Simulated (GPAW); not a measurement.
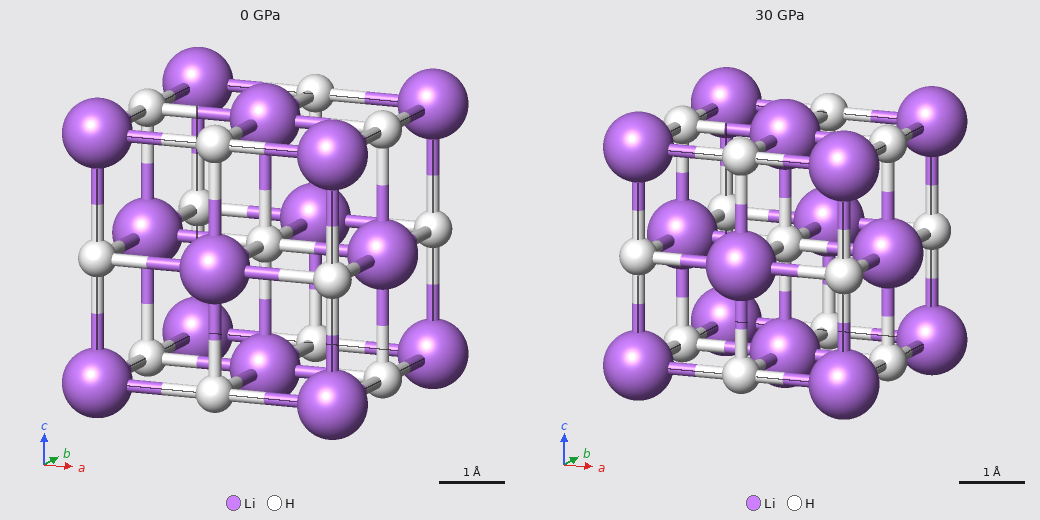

LiH, rock salt (NaCl type), space group Fm-3m (No. 225), relaxed (cell and atoms) under a series of hydrostatic pressures; the conventional cell is drawn at the lowest and the highest, to one scale (sticks follow a distance rule). The start was a structure as deposited in the Crystallography Open Database.

Alike in all runs: GPAW 26.7.0; functional PBEsol; potentials PAW data sets generated in the run's folder for this functional; cutoff 800 eV; k mesh 11 × 11 × 11 on the run's cell of 2 atoms; occupations fermi-dirac, width 0.05 eV; no spin polarisation; no spin-orbit coupling.

| pressure (GPa) | volume (Å³/atom) | a (Å) |
| --- | --- | --- |
| 0.1 | 7.895 | 3.982 |
| 4.9 | 7.092 | 3.843 |
| 9.8 | ? | ? |
| 20.0 | 5.771 | 3.587 |
| 29.9 | 5.273 | 3.481 |

Question: Fit a third-order Birch-Murnaghan equation to the rows given and use it to fill in the volume that is left out.

Answer: The fit gives V0 = 7.92 Å³/atom, B0 = 36 GPa and B0′ = 3.5, which puts the volume at 9.8 GPa at 6.54 Å³/atom. The run gave volume 6.541 Å³/atom; a 3.740 Å.

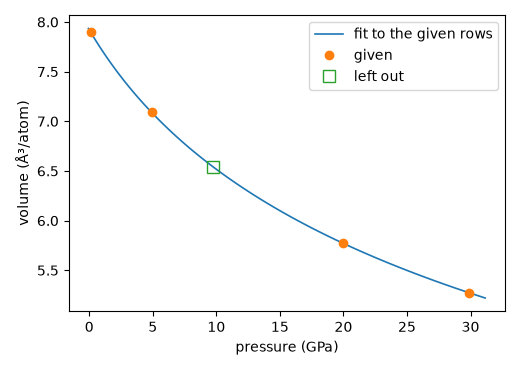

Volume against pressure, with the fit. The structure was kept in its own symmetry, so a change to another phase within this range wouldn't be seen. The gaps aren't listed, since this mesh can miss the band edges.

Caveat: the data sets keep Ga 3d, Li 1s and Be 1s frozen, and some such compounds lay over 1.5 % in volume off other programs; the grids may change between steps.

Time and hardware: 5 timed runs behind this (PBEsol cell relaxation; inputs of 2 atoms) took 15 to 26 s of wall time each (median 21 s), on one thread of Arm Neoverse V2. The hosts were shared, so the times are rough.
